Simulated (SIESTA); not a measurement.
System: TePd (space group P6_3/mmc).

Calculation (SIESTA 5.4.2): DFT in numerical atomic orbitals with pseudopotentials, no spin polarisation; energies at scaled volumes of the given cell, shape and fractions fixed, counted from the fit's minimum, third-order Birch-Murnaghan fit. All runs: no spin polarisation.

- k mesh: 7×7×5
- occupations: Fermi–Dirac
- smearing width: 0.05 eV
- potentials: PseudoDojo 0.4 standard, converted to PSML, two zetas on semicore shells

Predict the energy against volume, with one curve for each functional. The cases: PBEsol; LDA.

The fitted equilibrium volumes, smallest first, are LDA 20.987, PBEsol 21.466 Å³/atom. The fitted bulk moduli, smallest first, are PBEsol 116.0, LDA 124.4 GPa.

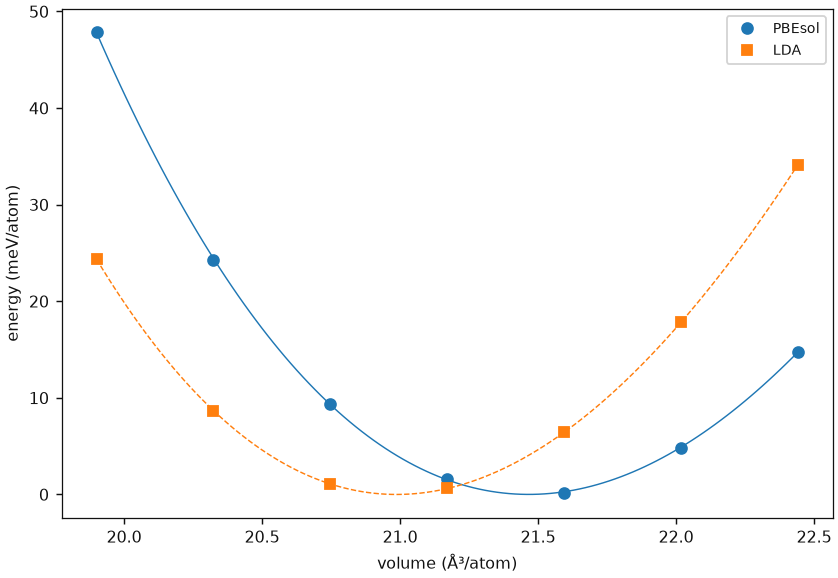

Caveats: mulliken charges of long orbitals; the atomic fractions, and in a volume scan the shape, are frozen while scaling, which makes layered, chain and framework solids too stiff.

Cost: 16 timed runs behind this (inputs of 4 atoms) needed 71 s to 30 min of wall time each (median 4 min), on one thread of Arm Neoverse V2 or Intel Xeon at 2.5 GHz (Skylake/Cascade Lake). The hosts were shared, so the times are rough.
